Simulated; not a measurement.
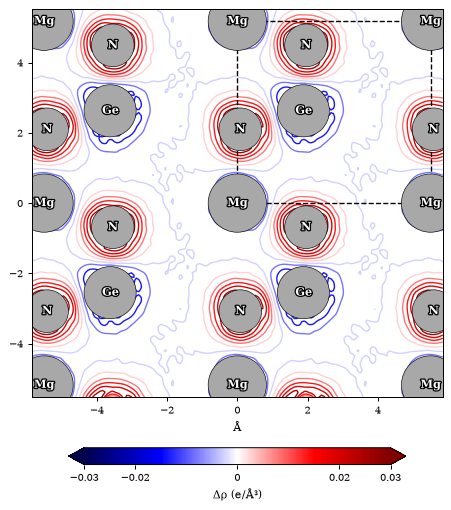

MgGeN₂. Difference of the valence pseudo-densities of two functionals at the same geometry, on the (010) plane of the calculation cell: r2SCAN less PBEsol.

Space group Pna2₁; a cell that goes back to a database of computed crystals (as listed there, or changed since), not necessarily the ambient phase.

Both computed with an electronic-structure code (plane waves, PAW), on the same k-point mesh. Grey discs cover the atomic cores.

Q: Where does the change of functional move the electrons?

A: Against PBEsol, r2SCAN gives less density around Ge (−0.007 e/Å³ on average at 1.0 Å from the nucleus) and more density around N (+0.017 e/Å³ on average at 0.8 Å from the nucleus).

Cost: of two timed runs behind this (inputs of 16 atoms), the shorter took 44 s of wall time and the longer 77 s, on 4 threads of AMD EPYC (Zen 3). The hosts were shared, and the program was a development build.
